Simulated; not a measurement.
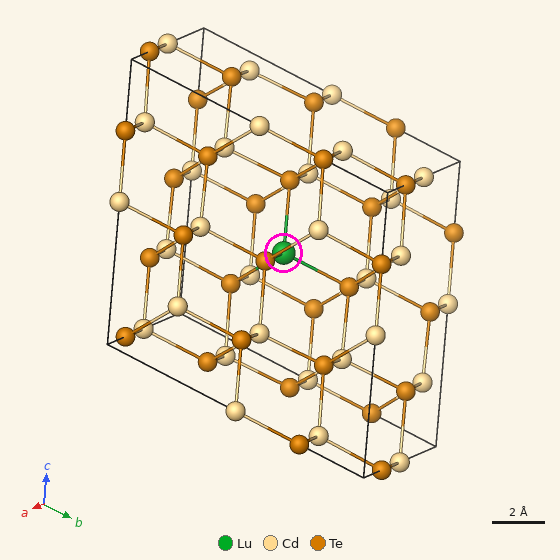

This ball-and-stick model is shown slightly off an axis. Thin lines show the supercell, with boundary atoms drawn in all their periodic places. The host is CdTe, in a cell of 32 sites, and the cell carries a charge of +1. A ring marks the defect's site.

### Describe the defect.

Lutetium on a cadmium site (a substitutional impurity). It is bonded to four Te in a tetrahedral arrangement at about 2.9 Å.

The atoms were relaxed in the host's cell with DFT r2SCAN, scalar-relativistic, plane waves, PAW.

Timing: a run of the r2SCAN relaxation behind this (32 atoms in its input) took 4.3 min of wall time on 8 threads of Arm Neoverse V2, with a peak memory of 9.3 GiB. The machine was shared, and the program was a development build.
